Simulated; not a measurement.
# CoO: what the fields show

Input file:

```
crystal:
  lattice:
    - [-1.4734932815, 1.4734932815, 2.0833044356]
    - [1.4734932815, -1.4734932815, 2.0833044356]
    - [1.4734932815, 1.4734932815, -2.0833044356]
  atoms:
    - { symbol: Co, position: [0.0302440758, -0.0227640951, 0.0701574191], spin: 2.57 }
    - { symbol: O, position: [0.4697559242, 0.5227640951, -0.0701574191], spin: 0.32 }
basis:
  ecutwfc: 420
kpoints:
  mp_grid: { grid: [16, 16, 16] }
hamiltonian:
  xc: pbesol
scf:
  occupations: { method: gaussian, width: 0.15 }
output:
  forces: true
  stress: true
  eigenvalues: true
  populations: true
  write_density: true
  write_potential: true
  elf: true
  volumetric_format: npy
magnetization:
  spin_polarized: true
```

Run with:

```sh
dft run input.yaml --threads 1 --pin off --max-ram 2560MiB --backend cpu --events-out ev --progress --plain --runs-dir out
```

Below, planes, directions and counts refer to the conventional cell (a = 2.95 Å, b = 2.95 Å, c = 2.95 Å, α = 90.01°, β = 119.99°, γ = 119.99°).

Space group P1; changed on purpose from its base cell (atom 2 moved 0.45 A); not relaxed (largest force 1.3 eV/Å); computed pressure about 16 GPa in this cell; spin-polarised.

These are results of DFT PBEsol, scalar-relativistic, plane waves, PAW, not measurements.

The density is the valence pseudo-density of a PAW calculation; it isn't the true density close to the nuclei.

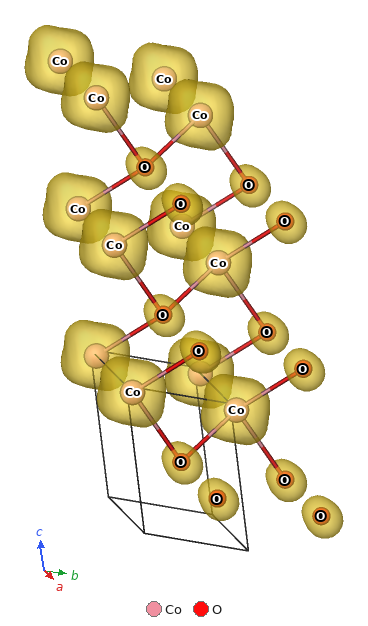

Figure 1. Isosurface of the spin density (up minus down) at +0.3 e/Å³ (yellow), seen slightly off an axis. Sticks mark near contacts.

Question: Where is the spin, and how is it ordered?

Answer: The largest spin moments sit on Co: +2.0 μB in one cell of 2 atoms, with smaller moments on O (up to +0.28 μB): parallel main moments, as they must be, since the calculation's own cell holds one magnetic site. The cell of the calculation (2 atoms) carries 2.6 μB of net spin moment.

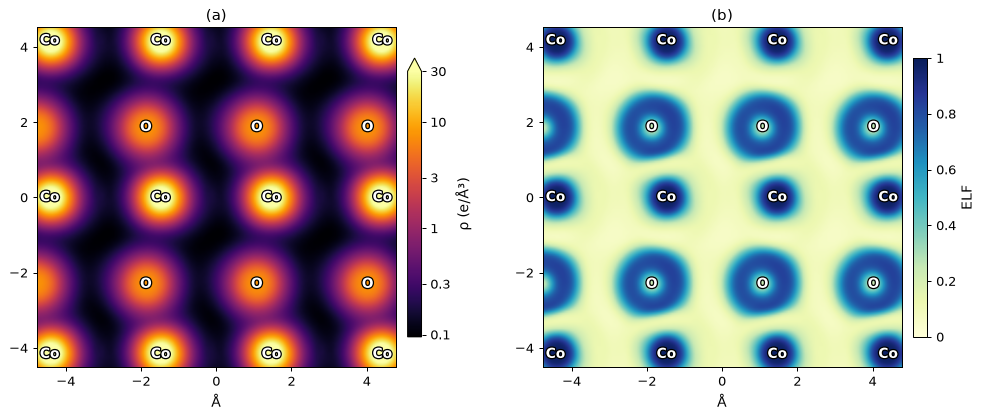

Figure 2. (a) valence charge density (pseudo); (b) ELF on the (011) plane of the conventional cell.

Question: What do the fields say about this system?

Answer:
- Atoms in the plane: Co and O.
- Co–O (1.90 Å): ρ at the midpoint is about 0.75 e/Å³; the ELF peaks at about 0.80 in the valence shell of O, 0.6 Å from its nucleus, and is about 0.20 at the midpoint (no shared electron pair shows on this line).
- Between the atoms the lowest density in this plane is 0.1 e/Å³.
- The features right at Co lie inside the PAW spheres, where the map follows smoothed inner orbitals and isn't to be read closely.

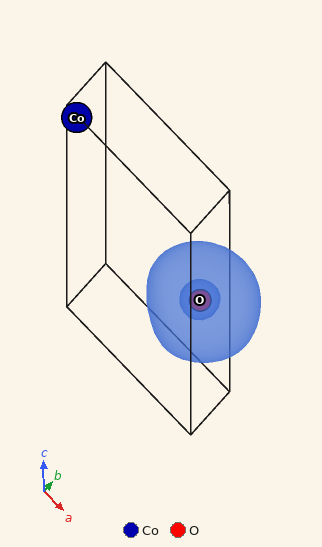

Figure 3. Isosurface of the ELF at 0.6 (blue), seen slightly off an axis. Core shells and regions of very low density are left out.

Question: Identify the bonds, lone pairs and shells in this picture.

Answer: At this value the surface marks out one region wrapped around O (its valence shell), counted in one cell of 2 atoms. Regions shared between cells count once. Along the contacts the grid gives the following. Co–O (1.82 Å): the ELF peaks at about 0.80 in the valence shell of O, 0.6 Å from its nucleus, and is about 0.20 at the midpoint (no shared electron pair shows on this line).

Question: Does the calculation make it a metal, or give it a gap?

Answer: It has no gap at the Fermi level in this calculation; for some compounds with open d or f shells that is a failure of the functional, or of the magnetic order tried, and not a property.

The PBEsol single point behind this (2 atoms in its input) needed 2.5 min (wall time) on one thread of Intel Xeon Platinum 8488C (Sapphire Rapids), with a peak memory of 1.6 GiB. The host was shared, so the time is rough. The program was a development build.
